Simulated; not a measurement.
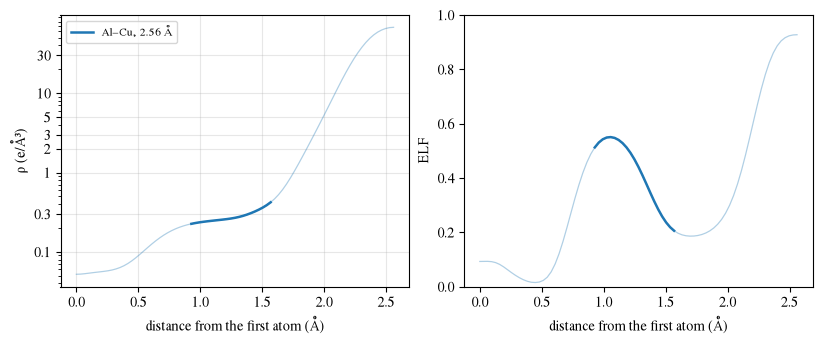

The picture shows: AlCu. Valence charge density (pseudo) and ELF along straight lines between neighbouring atoms. Thin, pale parts lie inside the atomic spheres.

Space group Pm-3m; a cell that goes back to a database of computed crystals (as listed there, or changed since), not necessarily the ambient phase; computed without spin polarisation.

Method: DFT r2SCAN, scalar-relativistic, plane waves, PAW.

Core electrons are frozen (PAW), and the valence fields are smoothed inside the atomic spheres.

```yaml
crystal:
  lattice:
    - [2.95683, 0.00000, 0.00000]
    - [0.00000, 2.95683, 0.00000]
    - [0.00000, 0.00000, 2.95683]
  atoms:
    - { symbol: Al, position: [0.00000, 0.00000, 0.00000] }
    - { symbol: Cu, position: [0.50000, 0.50000, 0.50000] }
```

Q: What can be read from the curves?

A: Al–Cu (2.56 Å): ρ at the midpoint is about 0.27 e/Å³; the ELF is about 0.45 at the midpoint.

Timing: the r2SCAN cell relaxation behind this (2 atoms in its input) took 37 s of wall time on one thread of Arm Neoverse V1, with a peak memory of 0.42 GiB. The host was shared, so the time is rough. The program was a development build.
